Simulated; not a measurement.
Consider SiNi.

```cif
data_structure
_symmetry_space_group_name_H-M 'P 1'
_symmetry_Int_Tables_number 1
_cell_length_a 5.1731
_cell_length_b 3.3381
_cell_length_c 5.6049
_cell_angle_alpha 90.000
_cell_angle_beta 90.000
_cell_angle_gamma 90.000
_cell_volume 96.79
loop_
_atom_site_label
_atom_site_type_symbol
_atom_site_fract_x
_atom_site_fract_y
_atom_site_fract_z
_atom_site_occupancy
Ni1 Ni 0.99221 0.75000 0.81248 1
Ni2 Ni 0.50779 0.25000 0.31248 1
Ni3 Ni 0.49221 0.75000 0.68752 1
Ni4 Ni 0.00779 0.25000 0.18752 1
Si1 Si 0.67872 0.25000 0.91750 1
Si2 Si 0.82128 0.75000 0.41750 1
Si3 Si 0.17872 0.25000 0.58250 1
Si4 Si 0.32128 0.75000 0.08250 1
```

Space group Pnma; computed pressure about −4 GPa in this cell; the program warned that a starting moment wasn't kept; spin-polarised, but the moments vanished.

All numbers below come from Kohn-Sham DFT of a periodic cell, PBEsol, built-in PAW.

Question: Predict the valence pseudo-density and electron localisation function between the atoms.

Answer: Si–Ni (2.28 Å): ρ at the midpoint is about 0.5 e/Å³; the ELF peaks at about 0.70 in the valence shell of Si, 0.9 Å from its nucleus, and is about 0.50 at the midpoint.
Si–Ni (2.38 Å): ρ at the midpoint is about 0.44 e/Å³; the ELF peaks at about 0.70 in the valence shell of Si, 0.9 Å from its nucleus, and is about 0.50 at the midpoint.

Question: Does the calculation make it a metal, or give it a gap?

Answer: It has no gap at the Fermi level in this calculation.

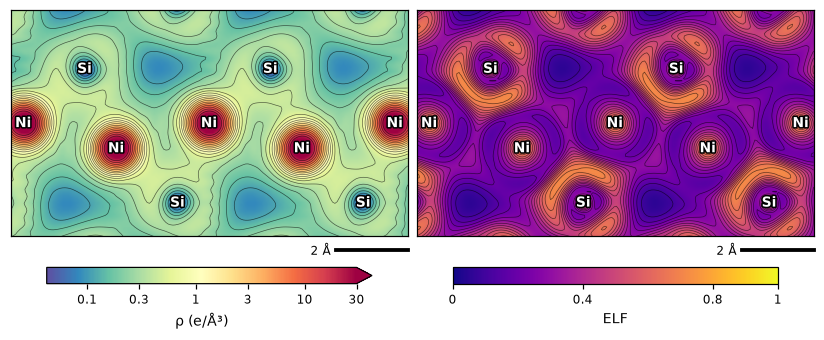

Computed valence pseudo-density and electron localisation function on the (010) plane of the conventional cell, in this order. 

Core electrons are frozen (PAW), and the valence fields are smoothed inside the atomic spheres.

Cost: the PBEsol single point behind this (8 atoms in its input) needed 15 s on 4 threads of Arm Neoverse V1, with a peak memory of 0.68 GiB. The command was `dft run input.yaml --threads 4 --pin off --max-ram 11264MiB --backend cpu --events-out ev --progress --plain --runs-dir out`. The host was shared with other jobs. The program was a development build.
